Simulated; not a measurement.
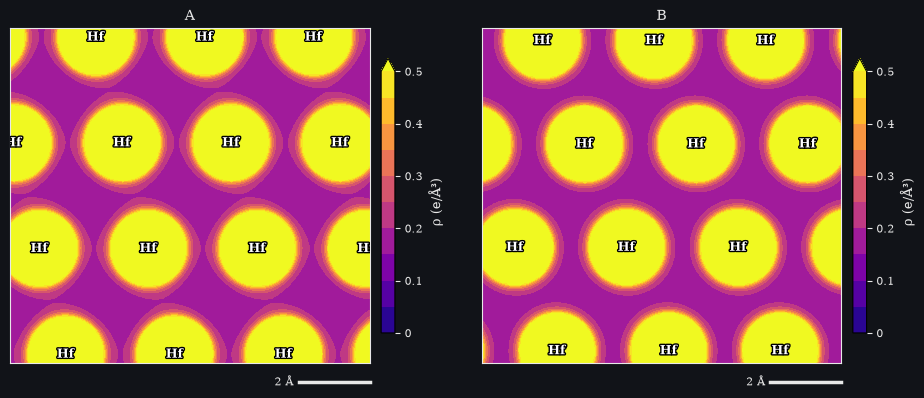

Hf. The valence charge density (pseudo) of two cells that differ in size and shape, on the (001) plane of each (indices in the axes of the calculation cell), at one length scale and on one colour scale; one has 22.3 and the other 24.1 Å³ an atom.

Space group I4/mmm.

Method: DFT PBEsol, scalar-relativistic, plane waves, PAW.

The density is the valence pseudo-density of a PAW calculation; it isn't the true density close to the nuclei.

Question: Which is the denser cell? Describe the effect of the change.

Answer: Panel A is the smaller cell, by 7 % in volume. From the larger cell to the smaller, the shortest Hf–Hf contact goes from 3.15 to 3.08 Å, and the density at its midpoint from 0.18 to 0.2 e/Å³; the pressure goes from −11 to −4.1 GPa.

Time and hardware: of two timed runs behind this (PBEsol single point), the shorter needed 4.3 s of wall time and the longer 4.7 s, on one thread of AMD EPYC 9R45 (Zen 5). The hosts were shared, so the times are rough. The program was a development build.
